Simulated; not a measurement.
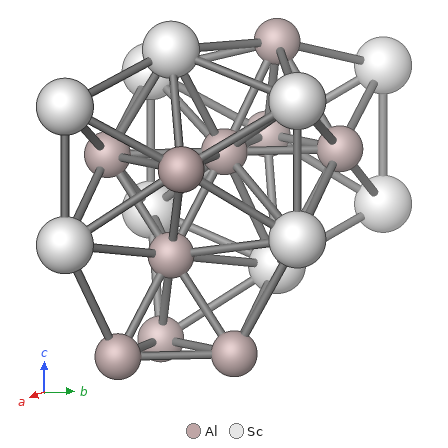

System: Ge on a slab of content ScAl₂. The picture shows the clean slab (repeated in the plane, vacuum cut away).

The given structure:
```yaml
crystal:
  lattice:
    - [5.36450, 0.00000, 0.00000]
    - [-2.68230, 4.64580, 0.00000]
    - [0.00000, 0.00000, 24.11770]
  atoms:
    - { symbol: Al, position: [0.83333, 0.16667, 0.35244] }
    - { symbol: Al, position: [0.83333, 0.66667, 0.35244] }
    - { symbol: Al, position: [0.33333, 0.16667, 0.35244] }
    - { symbol: Sc, position: [0.33333, 0.66667, 0.42054] }
    - { symbol: Al, position: [0.66667, 0.33333, 0.44325] }
    - { symbol: Sc, position: [0.00000, 0.00000, 0.46595] }
    - { symbol: Al, position: [0.49909, 0.50091, 0.53577] }
    - { symbol: Al, position: [0.49909, 0.99819, 0.53577] }
    - { symbol: Al, position: [0.00181, 0.50091, 0.53577] }
    - { symbol: Sc, position: [0.00000, 0.00000, 0.59871] }
    - { symbol: Al, position: [0.33333, 0.66667, 0.63501] }
    - { symbol: Sc, position: [0.66667, 0.33333, 0.64017] }
```

Input of one of the runs behind the figure:
```
crystal:
  lattice:
    - [5.3645330338, 0.0, 0.0]
    - [-2.6822665169, 4.6458218867, 0.0]
    - [0.0, 0.0, 26.1176996806]
  atoms:
    - { symbol: Al, position: [0.8333333333, 0.1666666667, 0.3254497947] }
    - { symbol: Al, position: [0.8333333333, 0.6666666667, 0.3254497947] }
    - { symbol: Al, position: [0.3333333333, 0.1666666667, 0.3254497947] }
    - { symbol: Sc, position: [0.3333333333, 0.6666666667, 0.3883399459] }
    - { symbol: Al, position: [0.6666666667, 0.3333333333, 0.4093033296] }
    - { symbol: Sc, position: [0.0, 0.0, 0.4302667133] }
    - { symbol: Al, position: [0.4990946121, 0.5009053879, 0.4947432433] }
    - { symbol: Al, position: [0.4990946121, -0.0018107758, 0.4947432433] }
    - { symbol: Al, position: [0.0018107758, 0.5009053879, 0.4947432433] }
    - { symbol: Sc, position: [0.0, 0.0, 0.5528655294] }
    - { symbol: Al, position: [0.3333333333, 0.6666666667, 0.5863871267] }
    - { symbol: Sc, position: [0.6666666667, 0.3333333333, 0.5911504916] }
    - { symbol: Ge, position: [0.6666666667, 0.8333333333, 0.657771979] }
basis:
  ecutwfc: 420
kpoints:
  mp_grid: { grid: [6, 6, 1] }
hamiltonian:
  xc: pbe
scf:
  occupations: { method: gaussian, width: 0.1 }
output:
  forces: true
  eigenvalues: true
  write_density: true
  write_potential: true
  elf: true
  volumetric_format: npy
relax:
  adjacent_minimum: "off"
  f_tol: 0.02
  max_steps: 25
  constraints:
    - { sites: [0, 1, 2, 3, 4, 5, 6, 7, 8, 9, 10, 11] }
    - { site: 12, fix: xy }
efield:
  axis: 3
  dipole_correction: true
  ramp_width: 0.04
```

Run as:
```bash
dft run input.yaml --threads 2 --pin off --max-ram 5120MiB --backend cpu --events-out ev --progress --plain --runs-dir out
```

How it was computed, with an electronic-structure code: energy and height of an adatom over a grid of places on the top face of the given rigid slab, only its height relaxed, places count in fractions of the surface's own cell from its highest atom, energies count from the lowest place, plane waves with PAW datasets, Γ-centred k mesh. Level: PBE, no spin polarisation.

wave cutoff 420 eV; k mesh 6×6×1; occupations Gaussian; smearing width 0.1 eV; boundary dipole corrected; surface cell (1, 1).

Describe the result: the energy of the adatom over the surface cell, seen from above.

The lowest grid place is (0.25, 0.5) in fractions of the surface cell, with the adatom 1.49 Å high, and (0.25, 0.75) is as low within 0.02 eV, and (0.5, 0.75) is as low within 0.02 eV; the highest is (0, 0), 2.20 eV above it, at a height of 2.64 Å. The adsorption energy at the lowest place is −3.85 eV, counted from the clean slab and the free adsorbate.

Energy above the lowest place (eV); rows: first fraction, columns: second fraction:
```csv
,0,0.25,0.5,0.75
0,2.20,1.29,0.13,1.29
0.25,1.29,1.29,0.00,0.00
0.5,0.13,0.81,0.13,0.00
0.75,1.29,0.81,0.81,1.29
```

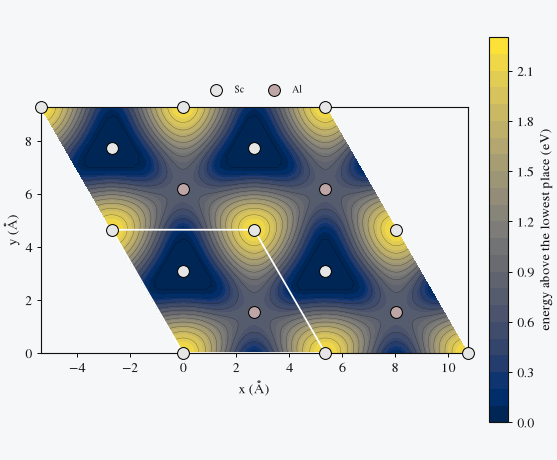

The map is interpolated from a 4×4 grid and repeated; circles mark the atoms within 1 Å of the top, the white lines the surface cell, whose origin is the highest atom.

Caveats: no spin polarisation, a magnetic state may lie lower; xc potential rough in thin density.

Run times: 6 timed runs behind this (PBE relaxation; inputs of 12 to 13 atoms) needed 22 s to 4.7 min of wall time each (median 1.7 min), on 2 threads of Intel Xeon 6975P-C (Granite Rapids) or Intel Xeon Platinum 8259CL (Skylake/Cascade Lake). The hosts were shared with other jobs. The program was a development build.
